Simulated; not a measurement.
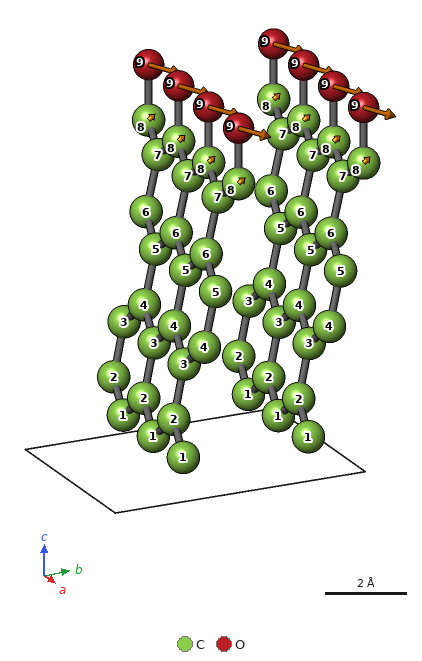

A constrained relaxation of a slab of composition C8O (cut from the R-3m phase). The starting structure is drawn; orange arrows show the displacements, magnified 2 times.

The picture is a ball-and-stick view of the 3 × 2 repeat of the cell, outlined in the plane, without the vacuum, seen slightly off an axis.

Case: O put at a top C site. The slab is the (1 0 1) face of C with O on it. 4 atoms are held fixed.

These are results of DFT PBEsol, scalar-relativistic, plane waves, PAW, not measurements. Set-up: plane-wave cutoff 420 eV; k-point mesh 12 × 8 × 1; occupations gaussian; smearing width 0.05 eV; collinear spin; dipole correction; atoms relaxed in a fixed cell; force threshold 0.03 eV/Å; at most 70 steps.

**Atoms of which element are displaced furthest, and by how much?**

Oxygen: up to 0.46 Å, against 0.12 Å for carbon.

**What did the optimiser do to the structure, and how much energy did it gain?**

O9 moves most: 0.46 Å at 71° to the normal (−c side). By element the largest moves are O 0.46 Å, C 0.12 Å. The lattice vectors keep their values. Near-neighbour distances that change, for instance: C8–O9 1.420 → 1.241 Å, C7–C8 1.377 → 1.454 Å, C6–C7 1.471 → 1.403 Å, C4–C5 1.433 → 1.417 Å. Bond angles that change, for instance: C7–C8–C7 126.5° → 115.5°, C7–C8–O9 116.0° → 122.2°, C6–C7–C8 116.8° → 122.2°. Over 8 accepted moves (11 points after the start) the energy falls by 0.921 eV per cell of the calculation. The largest force component left free by the constraints goes from 7.9 to 0.011 eV/Å. The line search rejected the trial step at point 3 of the run, counted from 0. 2 steps only repeated the SCF at the same geometry. The forces were under the threshold at step 5 (counted from 0), but the run went on from there. The run took 4.4 min on 2 threads of Intel(R) Xeon(R) 6975P-C (Granite Rapids) (shared host), peak memory 0.86 GiB.

Limits of the set-up: the periodic images lie only 2.5 Å apart, so the values are limited by the cell's size.
